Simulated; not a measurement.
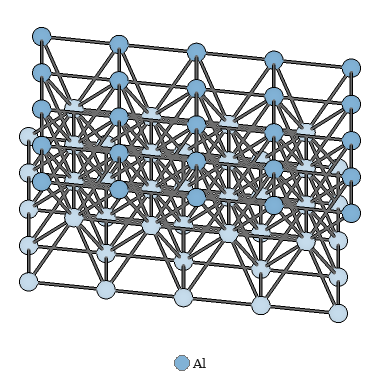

The system is Li on an Al(100) slab cut from the Fm-3m phase, its upper half relaxed before the scan (12 atoms of substrate and one adsorbate in a 2 × 2 cell); the picture shows it without the atoms that are moved over the map. 
- Li is moved over the surface cell; relaxed at each place: the height of the adsorbate's atoms; substrate rigid; the origin of the map has the adsorbate above Al9.
- Places are given modulo a cell vector. The map is drawn in real space over the plane of the surface.
- The grid has 6 × 6 points; 10 points were computed and 26 follow by symmetry.
- Places are given in fractions of the 1 × 1 surface cell.
- Energies are in eV, from the lowest grid point.
- Level of theory: DFT PBE, scalar-relativistic, plane waves, PAW. Settings: cutoff 420 eV, k-mesh 5×5×1, gaussian smearing 0.1 eV, no spin polarisation.

Range: position of Li13 along the first surface vector from 0.000 to 0.833; position of Li13 along the second surface vector from 0.000 to 0.833.

Question: What landscape does the calculation give?

Answer: The lowest grid point is at a fourfold hollow over a second-layer Al atom, (3/6, 3/6) of the cell vectors. No other kind of well shows on this grid. The highest grid point, the top site over a surface Al atom, (0/6, 0/6) of the cell vectors, lies 0.68 eV above the lowest. On the interpolated surface the easiest way out of the lowest well to its copy in the next cell or period passes a barrier of about 0.37 eV. At the lowest point the adsorbate has 4 Al at 2.75 Å as nearest neighbours, at the highest 1 Al at 2.45 Å. Its relaxed height above the top atom is 1.87 Å at the lowest and 2.45 Å at the highest point.

```csv
"second ↓, first →",0/6,1/6,2/6,3/6,4/6,5/6
5/6,0.62,0.56,0.41,0.30,0.41,0.56
4/6,0.47,0.41,0.24,0.12,0.24,0.41
3/6,0.37,0.30,0.12,0.00,0.12,0.30
2/6,0.47,0.41,0.24,0.12,0.24,0.41
1/6,0.62,0.56,0.41,0.30,0.41,0.56
0/6,0.68,0.62,0.47,0.37,0.47,0.62
```

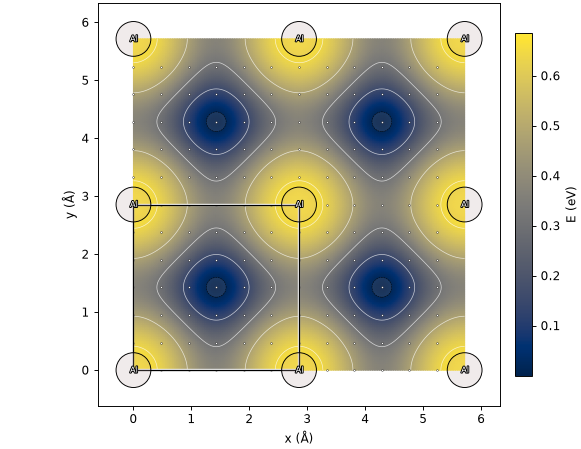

Drawn: a smooth colour map with a few white contour lines, dots at the grid points, labelled circles for the atoms of the top layer and small ones for the second layer, the outline of one cell of the 2 × 2 shown. Between grid points the surface is interpolated.

Time for the 10 points that were run: 5.3 min on 4 threads of Arm Neoverse N1, with other jobs on the host.

PAW datasets: the set soft_1.
